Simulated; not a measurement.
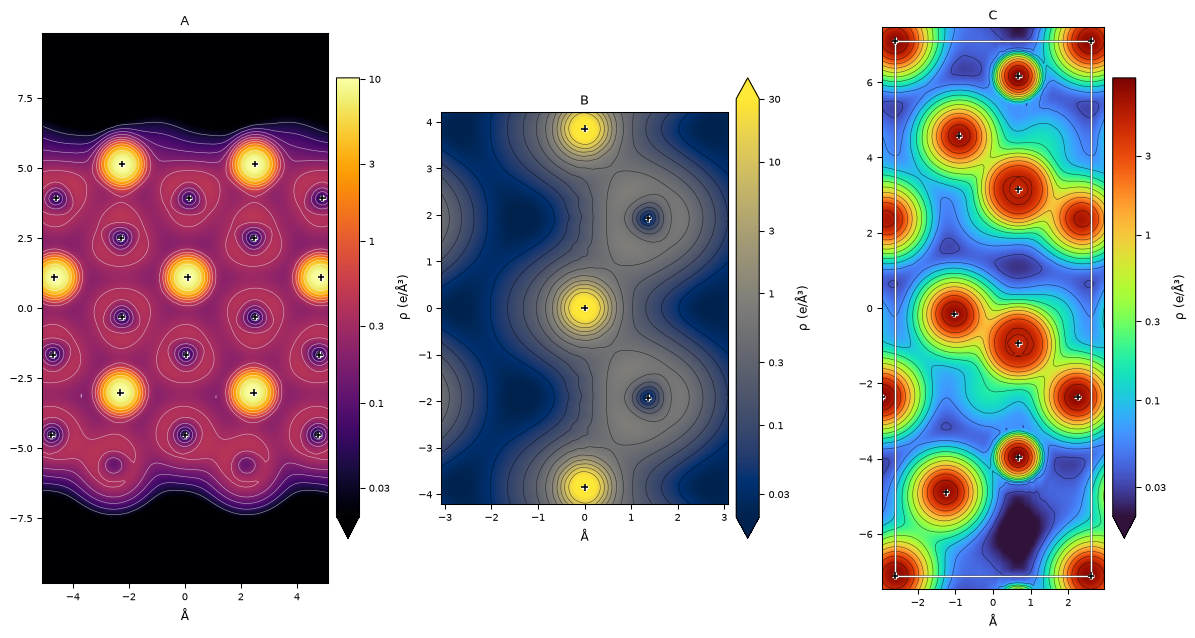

The valence pseudo-density of 3 systems, each on a plane through atoms (crosses mark nuclei in the plane).

Level of theory: DFT r2SCAN, scalar-relativistic, plane waves, PAW.

System 1: TiSi$_{2}$ (slab), the (010) plane of the calculation cell, a cut from vacuum to vacuum. Computed without spin polarisation.

```cif
data_structure
_symmetry_space_group_name_H-M 'P 1'
_symmetry_Int_Tables_number 1
_cell_length_a 4.7597
_cell_length_b 8.5162
_cell_length_c 26.6802
_cell_angle_alpha 90.000
_cell_angle_beta 90.000
_cell_angle_gamma 90.000
_cell_volume 1081.48
loop_
_atom_site_label
_atom_site_type_symbol
_atom_site_fract_x
_atom_site_fract_y
_atom_site_fract_z
_atom_site_occupancy
Si1 Si 0.94474 0.77443 0.28939 1
Si2 Si 0.44474 0.47557 0.28939 1
Ti1 Ti 0.75590 0.24960 0.30740 1
Ti2 Ti 0.25590 0.00040 0.30740 1
Si3 Si 0.48164 0.74057 0.33028 1
Si4 Si 0.98164 0.50943 0.33028 1
Si5 Si 0.25121 0.25594 0.35275 1
Si6 Si 0.75121 0.99406 0.35275 1
Ti3 Ti 0.99801 0.74903 0.38683 1
Ti4 Ti 0.49801 0.50097 0.38683 1
Si7 Si 0.76600 0.24873 0.40641 1
Si8 Si 0.26600 0.00127 0.40641 1
Si9 Si 0.49006 0.75270 0.43763 1
Si10 Si 0.99006 0.49730 0.43763 1
Ti5 Ti 0.26218 0.25098 0.45890 1
Ti6 Ti 0.76218 0.99902 0.45890 1
Si11 Si 0.00813 0.74880 0.48825 1
Si12 Si 0.50813 0.50120 0.48825 1
Si13 Si 0.75731 0.24880 0.51175 1
Si14 Si 0.25731 0.00120 0.51175 1
Ti7 Ti 0.50326 0.75098 0.54110 1
Ti8 Ti 0.00326 0.49902 0.54110 1
Si15 Si 0.27538 0.25270 0.56237 1
Si16 Si 0.77538 0.99730 0.56237 1
Si17 Si 0.99943 0.74873 0.59359 1
Si18 Si 0.49943 0.50127 0.59359 1
Ti9 Ti 0.76743 0.24903 0.61317 1
Ti10 Ti 0.26743 0.00097 0.61317 1
Si19 Si 0.51423 0.75594 0.64725 1
Si20 Si 0.01423 0.49406 0.64725 1
Si21 Si 0.28380 0.24057 0.66972 1
Si22 Si 0.78380 0.00943 0.66972 1
Ti11 Ti 0.00954 0.74960 0.69260 1
Ti12 Ti 0.50954 0.50040 0.69260 1
Si23 Si 0.82070 0.27443 0.71061 1
Si24 Si 0.32070 0.97557 0.71061 1
```

System 2: GaP, the (011) plane of the conventional cell. Space group F-43m.

```yaml
crystal:
  lattice:
    - [5.45050, 0.00000, 0.00000]
    - [0.00000, 0.00000, -5.45050]
    - [0.00000, 5.45050, 0.00000]
  atoms:
    - { symbol: Ga, position: [0.50000, 0.50000, 0.00000] }
    - { symbol: Ga, position: [0.00000, 0.50000, 0.50000] }
    - { symbol: Ga, position: [0.00000, 0.00000, 0.00000] }
    - { symbol: Ga, position: [0.50000, 0.00000, 0.50000] }
    - { symbol: P, position: [0.25000, 0.75000, 0.25000] }
    - { symbol: P, position: [0.75000, 0.75000, 0.75000] }
    - { symbol: P, position: [0.75000, 0.25000, 0.25000] }
    - { symbol: P, position: [0.25000, 0.25000, 0.75000] }
```

System 3: LiNbO$_{3}$, the (100) plane of the conventional cell. Space group R-3.

```
Li Nb O
1.0
    -2.60451    4.51114    0.00000
     5.20901    0.00000    0.00000
     0.00000    0.00000  -14.21596
Li Nb O
6 6 18
Cartesian
  0.0000 3.0074 -13.8842
  0.0000 0.0000 -9.1454
  2.6045 1.5037 -4.4068
  0.0000 3.0074 -9.8092
  0.0000 0.0000 -5.0705
  2.6045 1.5037 -0.3318
  0.0000 0.0000 -12.1720
  2.6045 1.5037 -7.4334
  0.0000 3.0074 -2.6948
  2.6045 1.5037 -11.5212
  0.0000 3.0074 -6.7826
  0.0000 0.0000 -2.0440
  1.5774 0.1301 -10.7410
  4.1819 1.6338 -6.0024
  1.5774 3.1375 -1.2637
  4.3076 1.3010 -10.7410
  1.7031 2.8048 -6.0024
  -0.9014 4.3084 -1.2637
  1.9285 3.0800 -10.7410
  1.9285 0.0725 -6.0024
  -0.6760 1.5763 -1.2637
  1.0271 1.3736 -12.9523
  -1.5774 2.8773 -8.2136
  1.0271 4.3810 -3.4749
  3.5059 0.2027 -12.9523
  0.9014 1.7064 -8.2136
  -1.7031 3.2101 -3.4749
  3.2805 2.9349 -12.9523
  0.6760 4.4386 -8.2136
  0.6760 1.4312 -3.4749
```

> Match each panel to its system.

Panel A is system 1, TiSi$_{2}$: the plane holds Si and Ti. Panel B is system 2, GaP: the plane holds Ga and P. Ga–P (2.36 Å): ρ is about 0.56 e/Å³ halfway. Panel C is system 3, LiNbO$_{3}$: the plane holds Li, Nb and O. Nb–O (1.88 Å): ρ at the midpoint is about 1.2 e/Å³.

Wall time of the runs: r2SCAN single point (2 atoms), 31 s on one thread of Arm Neoverse V1; r2SCAN cell relaxation (10 atoms), 48 s on 2 threads of AMD EPYC 7R43 (Zen 3); r2SCAN relaxation (36 atoms), 23 min on 4 threads of Intel Xeon Platinum 8488C (Sapphire Rapids). Launch command of the longest: `dft run input.yaml --threads 4 --pin off --max-ram 10240MiB --backend cpu --events-out ev --progress --plain --runs-dir out`. Each time covers all that its run computed. The hosts were shared, so the times are rough. The program was a development build.
